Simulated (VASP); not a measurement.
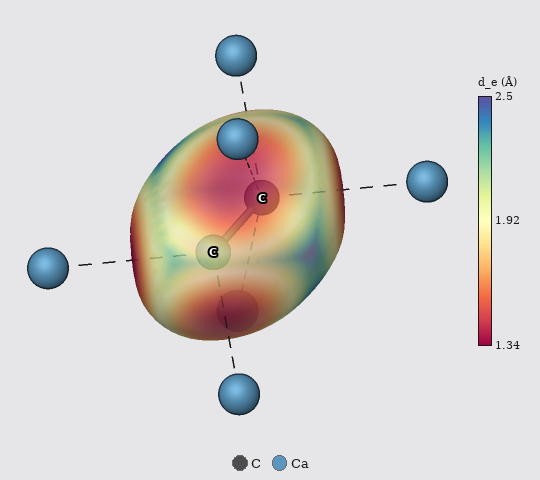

Hirshfeld surface computed for one C2 unit (covalently bonded non-metal atoms) in CaC$_{2}$ (Immm, No. 71), coloured by d_e. Dashed lines lead to the closest neighbours outside.

The surface is where the fragment's share of the procrystal density (the sum of the densities of spherically averaged neutral Hartree-Fock atoms) equals one half. d_i and d_e are the distances from the surface to the nearest nucleus inside and outside.

Origin of the cell: a cell listed in the Materials Project, as set up for an electronic-structure calculation.

```
Ca C
1.0
     3.78975    0.00000    0.00000
     0.00000    4.88652    0.00000
     0.00000    0.00000    5.36026
Ca C
2 4
Direct
  0.00000 0.00000 0.00000
  0.50000 0.50000 0.50000
  0.00000 0.12876 0.50000
  0.00000 0.87124 0.50000
  0.50000 0.62876 0.00000
  0.50000 0.37124 0.00000
```

What is the shortest distance from the fragment to an atom outside it?

Answer. C–Ca, 2.62 Å.

How is the surface shared among contacts (nearest atom inside ··· nearest atom outside)?

Answer. C···Ca 98 %, C···C 2.4 %. The surface faces 6 neighbours with more than 2 % of its area each: 6 Ca.

Give the size and shape of the surface.

Answer. It encloses about 20.3 Å³, has an area of about 37 Å² and a globularity of 0.98 (1 for a sphere).

The PBE single point behind this (3 atoms in its input) took 2.1 min (wall time) on one MPI rank of AMD EPYC 7R43 (Zen 3). Launch command: `mpirun -np 1 vasp_std > vasp.out`. The host was shared with other jobs.
